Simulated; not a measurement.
Run report: MoSe$_{2}$, geometry relaxation

The run: geometry relaxation of MoSe$_{2}$ (6 atoms in the cell). Method and program: DFT PBE+D3(BJ), scalar-relativistic, plane waves, PAW, no spin polarisation.

The structure derives from a Materials Project entry. Figures and captions count atoms from 1; the log counts them from 0 in places.

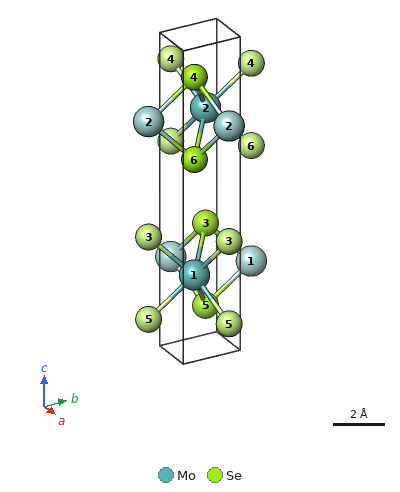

Fig. 1: The structure as given in the input (ball-and-stick view of the cell of the calculation, seen slightly off an axis; neighbours outside the cell are drawn fainter; atoms are numbered from 1 in the order of the input). An atom can appear more than once, as a periodic image. Near neighbours in the periodic cell (some may lie outside the picture): Mo has 6 Se at 2.53 Å; Se has 3 Mo at 2.53 Å.

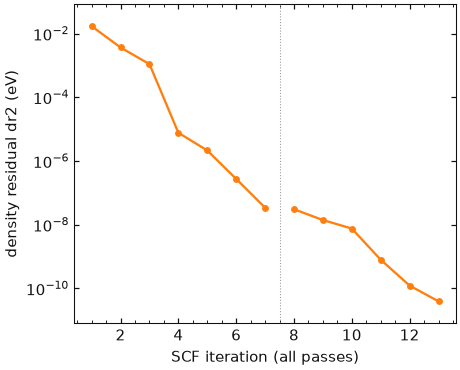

Fig. 2: Convergence of the self-consistent field: density residual dr2 against the SCF iteration. The dotted lines part the SCF passes of the relaxation: geometry steps, rejected trials and re-solves on a re-selected basis. The passes take 7 and 6 iterations.

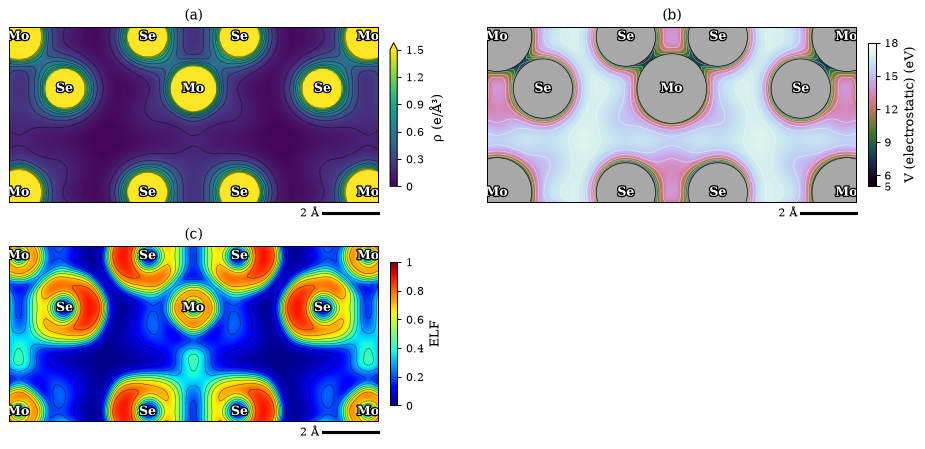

Fig. 3: (a) valence electron density; (b) electrostatic potential (local pseudopotential plus Hartree) felt by an electron; (c) electron localisation function on the (110) plane of the conventional cell. Grey discs, where drawn, cover atomic cores. The section cuts through Mo and Se sites. Mo–Se (2.53 Å): the density is about 0.53 e/Å³ at the midpoint; the ELF is about 0.50 at the midpoint. Away from the nuclei the density in this plane falls to 0.02 e/Å³ at its lowest. The strong features right at Mo lie inside the PAW spheres (semicore, d or f shells) and say nothing about bonding. Outside the cores the potential energy rises away from the atoms and is highest about 2.4 Å from the nearest atoms; outside the discs it spans about 11 eV, and its zero is arbitrary. In a PAW calculation such maps are meaningful between the atoms, not at the nuclei.

The input that produced these results follows, with the program's output.

Input:
```yaml
crystal:
  lattice:
    - [3.2766234945, 0.0, 0.0]
    - [-1.6383117473, 2.8376391849, 0.0]
    - [0.0, 0.0, 12.7397442407]
  atoms:
    - { symbol: Mo, position: [0.6666666667, 0.3333333333, 0.2500307225] }
    - { symbol: Mo, position: [0.3333333333, 0.6666666667, 0.7499692775] }
    - { symbol: Se, position: [0.3333333333, 0.6666666667, 0.3814335711] }
    - { symbol: Se, position: [0.6666666667, 0.3333333333, 0.8813700165] }
    - { symbol: Se, position: [0.3333333333, 0.6666666667, 0.1186299835] }
    - { symbol: Se, position: [0.6666666667, 0.3333333333, 0.6185664289] }
basis:
  ecutwfc: 420
kpoints:
  mp_grid: { grid: [12, 12, 2] }
hamiltonian:
  xc: pbe
  dispersion: d3bj
scf:
  occupations: { method: gaussian, width: 0.02 }
output:
  forces: true
  stress: true
  eigenvalues: true
  write_density: true
  write_potential: true
  elf: true
  volumetric_format: npy
relax:
  adjacent_minimum: "off"
  f_tol: 0.005
  max_steps: 80
  cell: { stress_tol: 0.05 }
```

Launch command:
```bash
dft run input.yaml --threads 4 --pin off --max-ram 10240MiB --backend cpu --events-out ev --progress --plain --runs-dir out
```

Log:
```
Engine: dft, x86_64-unknown-linux-gnu
Pseudopotentials: kind: paw
Pseudopotential: Mo, paw, valence charge 14, recommended cutoff 420 eV (normal), Mo.paw
Pseudopotential: Se, paw, valence charge 16, recommended cutoff 420 eV (normal), Se.paw
Functional definition: PBE
  parameter kappa = 0.804
  parameter beta = 0.06672455060314922
  exchange = pbe_x(kappa = kappa, mu = beta*pi^2/3)
  correlation = pbe_c(beta = beta)
Crystal: 6 atoms, lattice volume = 118.453 Å³
Basis set: ecut = 420 eV, 2347 PW (Γ), exchange–correlation on 48×48×180 points (8 copies of the dense FFT grid, shifted against one another)
Bands: 56, of which v1, the nominal top of the filled ones, is band 46 counted from 1 (45 counted from 0)
Symmetry: 12 space group operations
Space group: P-3m1 (ITA 164), of the structure as read, at distance tolerance 4.9e-5 Å
k-points: 38 of 288
Non-local potential: Mo, projectors of the file, l = 0: 3, l = 1: 2, l = 2: 2, l = 3: 1
Non-local potential: Se, projectors of the file, l = 0: 2, l = 1: 2, l = 2: 3, l = 3: 1
PAW form: soft (Blöchl's): semilocal exchange-correlation on the pseudo side does not see the compensation charge
PAW one-centre angular grid: Mo, 590 points (default); XC on 64 Gauss nodes
PAW one-centre angular grid: Se, 590 points (default); XC on 64 Gauss nodes
Initial density: superposition of atomic densities (neutral atoms: chi_scale 0, normalization atom), corrected by the library's trained network
Initial wavefunctions: pseudopotential atomic-orbital guess
Functional: x = pbe(κ = 0.804, μ = 0.2195149727645171), c = pbe(β = 0.06672455060314922)
SCF iter   1: F=—  HF=-31795.161452 eV  |F-HF|=—  |Δ(HF+E_count)|=         —  Δρ=5.11e-3  dr2=1.71e-2  ethr=1.77e-3  ⟨swp⟩=6.3  Hψ=7494  notcnv=0  defer=1
preconditioner: auto → Resta (q_TF=auto, 2.616 Å⁻¹)  ε∞=6.6  [insulator: Δε(μ)=0.779 eV  Ē_g=8.650 eV  σ=0.020 eV  W_gap=1.00  n_scr=40 (ndim 8)  ℏωp=20.5 eV  f_vac=0.033  D(μ)=0.00/eV (n_scr^D=0)  ε∞_Penn≈6.6]
SCF iter   2: F=—  HF=-31795.169823 eV  |F-HF|=—  |Δ(HF+E_count)|=   8.37e-3  Δρ=2.91e-3  dr2=3.68e-3  ethr=1.86e-5  ⟨swp⟩=2.0  Hψ=3448  notcnv=0  defer=76
SCF iter   3: F=—  HF=-31795.172404 eV  |F-HF|=—  |Δ(HF+E_count)|=   2.58e-3  Δρ=1.60e-3  dr2=1.10e-3  ethr=4.00e-6  ⟨swp⟩=2.3  Hψ=2911  notcnv=0  defer=76
SCF iter   4: F=—  HF=-31795.173669 eV  |F-HF|=—  |Δ(HF+E_count)|=   1.26e-3  Δρ=1.06e-4  dr2=7.70e-6  ethr=1.20e-6  ⟨swp⟩=2.0  Hψ=2803  notcnv=0  defer=76
SCF iter   5: F=—  HF=-31795.173680 eV  |F-HF|=—  |Δ(HF+E_count)|=   1.09e-5  Δρ=4.92e-5  dr2=2.14e-6  ethr=8.37e-9  ⟨swp⟩=2.0  Hψ=3727  notcnv=0  defer=76
SCF iter   6: F=—  HF=-31795.173681 eV  |F-HF|=—  |Δ(HF+E_count)|=   1.75e-6  Δρ=1.35e-5  dr2=2.74e-7  ethr=2.32e-9  ⟨swp⟩=2.0  Hψ=3713  notcnv=0  defer=76
SCF iter   7: F=-31795.173681 eV  HF=-31795.173681 eV  |F-HF|=1.57e-8  |Δ(HF+E_count)|=   1.39e-7  Δρ=4.20e-6  dr2=3.42e-8  ethr=1.09e-10  ⟨swp⟩=12.3  Hψ=12998  notcnv=0
SCF 1 converged in 7 iterations: F = -31795.173681 eV  dr2 = 3.42e-8
  greatest PAW one-centre occupation: 1.000 electrons in one spin orbital (limit 2), on the Se atom at site 5 (counted from 0), in its partial waves of l = 2
relax step   1: F+E_penalty+E_count = -31795.17368142 eV  Δ(F+E_penalty+E_count) = +0.000e0 eV  max|allowed force component| = 4.917e-3 eV/Å  Δτ_max = 0.0000 Å  P = +0.023 GPa  Ω = 118.453 Å³  (7 SCF iters, dr2 threshold 1.00e-7 eV, accepted)
Initial density: handed on by an earlier stage of this run
Initial wavefunctions: pseudopotential atomic-orbital guess (no wavefunctions were taken with the density)
iter 1 solved again at ethr=4.90e-8 eV; its pass at ethr=3.10e-3 eV (dr2=4.51e-5 eV) is discarded
SCF iter   1: F=—  HF=-31795.173681 eV  |F-HF|=—  |Δ(HF+E_count)|=         —  Δρ=4.20e-6  dr2=3.05e-8  ethr=4.90e-8  ⟨swp⟩=3.7  Hψ=13617  notcnv=0
preconditioner: auto → Resta (q_TF=auto, 2.616 Å⁻¹)  ε∞=6.6  [insulator: Δε(μ)=0.776 eV  Ē_g=8.640 eV  σ=0.020 eV  W_gap=1.00  n_scr=40 (ndim 8)  ℏωp=20.5 eV  f_vac=0.029  D(μ)=0.00/eV (n_scr^D=0)  ε∞_Penn≈6.6]
SCF iter   2: F=—  HF=-31795.173681 eV  |F-HF|=—  |Δ(HF+E_count)|=   3.33e-7  Δρ=2.98e-6  dr2=1.40e-8  ethr=3.31e-11  ⟨swp⟩=2.8  Hψ=3715  notcnv=0
SCF iter   3: F=—  HF=-31795.173681 eV  |F-HF|=—  |Δ(HF+E_count)|=   1.05e-8  Δρ=1.72e-6  dr2=7.55e-9  ethr=1.52e-11  ⟨swp⟩=2.0  Hψ=2654  notcnv=0
SCF iter   4: F=—  HF=-31795.173681 eV  |F-HF|=—  |Δ(HF+E_count)|=   6.97e-9  Δρ=5.19e-7  dr2=7.91e-10  ethr=8.21e-12  ⟨swp⟩=2.0  Hψ=2804  notcnv=0
SCF iter   5: F=—  HF=-31795.173681 eV  |F-HF|=—  |Δ(HF+E_count)|=  1.09e-11  Δρ=2.75e-7  dr2=1.22e-10  ethr=1.00e-12  ⟨swp⟩=2.1  Hψ=2545  notcnv=0
SCF iter   6: F=-31795.173681 eV  HF=-31795.173681 eV  |F-HF|=1.82e-11  |Δ(HF+E_count)|=  4.37e-11  Δρ=9.94e-8  dr2=3.90e-11  ethr=1.00e-12  ⟨swp⟩=6.0  Hψ=9703  notcnv=0
SCF 2 converged in 6 iterations: F = -31795.173681 eV  dr2 = 3.90e-11
relax step   2: F+E_penalty+E_count = -31795.17368144 eV  Δ(F+E_penalty+E_count) = -1.652e-8 eV  max|allowed force component| = 4.917e-3 eV/Å  Δτ_max = 0.0000 Å  P = +0.023 GPa  Ω = 118.453 Å³  stress off target by 3.40e-2 GPa  SCF on the basis re-selected at this cell (its energy is not comparable with the rows above)  (6 SCF iters)
basis re-selected at this cell: Δ(F+E_penalty+E_count) = -1.652e-8 eV, ΔP = +0.000 GPa vs the last step (what re-selecting the basis moved, of the pressure what is left beyond the Pulay correction that the steps carried, after the strain that the cell walked since its last selection, with what the two solves' SCF thresholds leave and, on support functions, any second-order correction that the steps lacked; it is no measure of the basis error at this ecutwfc). This SCF's stress stands 3.40e-2 GPa from its target on what of the cell is left free (relax.cell.stress_tol is 5.00e-2 GPa) and its largest allowed force component is 4.92e-3 eV/Å (relax.f_tol is 5.00e-3 eV/Å): within both
SCF converged after 6 iterations
Free energy (F): -31795.173681 eV
Harris-Foulkes:  -31795.173681 eV  (|F-HF|=1.82e-11)
Internal energy: -31795.173681 eV  (E = F + TS)
E sigma→0 (E₀):  -31795.173681 eV
Fermi energy:    13.227295 eV
--- Per-component energies (eV) ---
  E_band       = -1593.253701
  E_kinetic    = 1360.851680
  E_local      = -11465.792812  (includes V_loc(G=0)·N_el)
  E_nonlocal   = -2095.729241
  E_hartree    = 5437.541339
  E_xc         = -786.652691
  E_vxc        = -854.675121  (∫ρ·V_xc dr)
  E_paw        = -14048.311311  (= ΣΔE_a)
  E_vpaw       = 587.011410  (= ΣTr[D̂ρ^β])
  E_aug_tail   = -0.002278  (compensation charges beyond the density's cutoff)
  E_ewald      = -10194.203662
  E_disp       = -2.874705  (pairwise vdW)
  E_smearing   = -0.000000  (= −TS)
  E_closure    = -0.000000  (closes the sum)
  Σ components = -31795.173681   (vs F -31795.173681, Δ=0.00e0)
--- Forces (eV/Å), atoms counted from 1 ---
  atom   1  Mo     0.00000000    -0.00000000     0.00015690
  atom   2  Mo    -0.00000000     0.00000000    -0.00015690
  atom   3  Se    -0.00000000     0.00000000     0.00378174
  atom   4  Se     0.00000000     0.00000000     0.00491726
  atom   5  Se    -0.00000000    -0.00000000    -0.00491726
  atom   6  Se     0.00000000     0.00000000    -0.00378174
  max |Σ_I F_I| component: 1.21e-17 eV/Å
--- Stress (GPa, compression-positive) ---
        0.034026      -0.000000       0.000000
       -0.000000       0.034026       0.000000
        0.000000      -0.000000       0.001993
  P = ⅓ Tr σ = 0.0233 GPa (0.233 kbar)
--- Band table (eV; the first three rows and the last of 38) ---
  k-point 0: bands = ["-48.3535", "-48.3535", "-34.9680", "-34.9680", "-34.9679", "-34.9679", "-34.9676", "-34.9676", "-34.9676", "-34.9676", "-34.9327", "-34.9327", "-34.9323", "-34.9323", "-34.9318", "-34.9318", "-34.9313", "-34.9313", "-34.9190", "-34.9186", "-34.9169", "-34.9166", "-22.5213", "-22.5212", "-22.3189", "-22.3189", "-22.3189", "-22.3189", "-2.0963", "-1.7276", "-1.1877", "-0.6448", "6.2443", "7.5499", "9.2840", "10.3231", "10.3231", "10.3437", "10.3437", "11.3032", "11.3032", "11.3643", "11.3643", "11.6524", "12.1498", "12.8395", "15.3103", "15.3103", "15.3980", "15.3980", "15.4521", "15.4521", "15.7041", "15.7041", "18.2100", "18.7155"]
  k-point 1: bands = ["-48.3535", "-48.3535", "-34.9680", "-34.9680", "-34.9679", "-34.9679", "-34.9676", "-34.9676", "-34.9676", "-34.9676", "-34.9326", "-34.9326", "-34.9325", "-34.9325", "-34.9315", "-34.9315", "-34.9315", "-34.9315", "-34.9188", "-34.9188", "-34.9168", "-34.9167", "-22.5213", "-22.5213", "-22.3189", "-22.3189", "-22.3189", "-22.3189", "-1.9571", "-1.9565", "-0.8744", "-0.8737", "6.7527", "6.7540", "10.3331", "10.3331", "10.3332", "10.3332", "10.4198", "10.4212", "11.3338", "11.3338", "11.3339", "11.3339", "12.6746", "12.6758", "15.3273", "15.3273", "15.3276", "15.3276", "15.6042", "15.6042", "15.6045", "15.6045", "18.5021", "18.5022"]
  k-point 2: bands = ["-48.3518", "-48.3518", "-34.9679", "-34.9679", "-34.9677", "-34.9676", "-34.9676", "-34.9676", "-34.9673", "-34.9672", "-34.9328", "-34.9328", "-34.9323", "-34.9323", "-34.9319", "-34.9318", "-34.9315", "-34.9314", "-34.9188", "-34.9185", "-34.9168", "-34.9164", "-22.5172", "-22.5171", "-22.3378", "-22.3378", "-22.3232", "-22.3232", "-1.9972", "-1.6311", "-1.1265", "-0.5966", "6.3655", "7.6689", "9.1770", "10.0618", "10.0977", "10.4168", "10.4458", "10.8957", "11.1376", "11.2069", "11.3521", "11.6795", "12.2813", "12.6640", "15.1091", "15.1290", "15.1781", "15.2824", "15.2861", "15.4282", "15.5702", "15.5736", "18.7683", "19.2086"]
  k-point 37: bands = ["-48.3252", "-48.3252", "-34.9658", "-34.9658", "-34.9650", "-34.9650", "-34.9648", "-34.9648", "-34.9647", "-34.9647", "-34.9343", "-34.9342", "-34.9335", "-34.9335", "-34.9327", "-34.9327", "-34.9321", "-34.9321", "-34.9164", "-34.9164", "-34.9141", "-34.9141", "-22.5276", "-22.5276", "-22.4933", "-22.4933", "-22.4518", "-22.4518", "0.2148", "0.2148", "0.2744", "0.2744", "7.2727", "7.2731", "7.7449", "7.7449", "8.3808", "8.3813", "8.6457", "8.6457", "9.6941", "9.6941", "10.2110", "10.2110", "12.4088", "12.4091", "14.0181", "14.0181", "14.8964", "14.8974", "15.5531", "15.5531", "16.7672", "16.7672", "19.1533", "19.1541"]
--- Relaxed structure (1 steps of the walk, 1 accepted, 1 SCFs on fresh bases) ---
  F+E_penalty+E_count = -31795.17368144 eV   max|allowed force component| = 4.917e-3 eV/Å   (the final SCF, on the basis selected at the relaxed cell)
  cell:  # Å, volume = 118.4526 Å³
    - [3.276623494515045, 2.8867434527251936e-11, 0.0]
    - [-1.6383117472825226, 2.8376391848725366, 0.0]
    - [0.0, 0.0, 12.7397442407]
  atoms:
    - { symbol: Mo, position: [0.6666666666666666, 0.3333333333333333, 0.2500307225] }
    - { symbol: Mo, position: [0.33333333333333337, 0.6666666666666667, 0.7499692775] }
    - { symbol: Se, position: [0.33333333333333337, 0.6666666666666667, 0.3814335710999999] }
    - { symbol: Se, position: [0.6666666666666666, 0.3333333333333333, 0.8813700165] }
    - { symbol: Se, position: [0.33333333333333337, 0.6666666666666667, 0.11862998349999998] }
    - { symbol: Se, position: [0.6666666666666666, 0.3333333333333333, 0.6185664289] }
```

Trajectory as extended XYZ (Å, eV, eV/Å), 2 frames, from step=1 to step=2:
```
6
Lattice="3.2766 0.0000 0.0000 -1.6383 2.8376 0.0000 0.0000 0.0000 12.7397" Properties=species:S:1:pos:R:3:forces:R:3 step=1 energy=-31795.17368 pressure_GPa=0.02
Mo    1.6383    0.9459    3.1853    0.0000   0.0000   0.0002
Mo    0.0000    1.8918    9.5544    0.0000   0.0000  -0.0002
Se    0.0000    1.8918    4.8594    0.0000   0.0000   0.0038
Se    1.6383    0.9459   11.2284    0.0000   0.0000   0.0049
Se    0.0000    1.8918    1.5113    0.0000   0.0000  -0.0049
Se    1.6383    0.9459    7.8804    0.0000   0.0000  -0.0038
6
Lattice="3.2766 0.0000 0.0000 -1.6383 2.8376 0.0000 0.0000 0.0000 12.7397" Properties=species:S:1:pos:R:3:forces:R:3 step=2 energy=-31795.17368 pressure_GPa=0.02
Mo    1.6383    0.9459    3.1853    0.0000   0.0000   0.0002
Mo    0.0000    1.8918    9.5544    0.0000   0.0000  -0.0002
Se    0.0000    1.8918    4.8594    0.0000   0.0000   0.0038
Se    1.6383    0.9459   11.2284    0.0000   0.0000   0.0049
Se    0.0000    1.8918    1.5113    0.0000   0.0000  -0.0049
Se    1.6383    0.9459    7.8804    0.0000   0.0000  -0.0038
```

Results in brief:

```tsv
quantity	value
outcome	converged
space group (tolerance 0.01 Å)	P6₃/mmc (194)
electrons treated	92
free energy	−31795.1737 eV
Fermi energy	13.227 eV
gap on the k-point mesh	0.78 eV
pressure	0.02 GPa
final volume	118.45 Å³
largest force (length of the vector) at the end	0.005 eV/Å
final cell	a = 3.277 Å, b = 3.277 Å, c = 12.740 Å, α = 90.00°, β = 90.00°, γ = 120.00°
hardware	4 threads of Oxide Virtual Turin-like (Zen 5), 32 GiB of memory available, shared host
wall time	6.4 s (CPU time 22 s)
peak memory	0.65 GiB
```
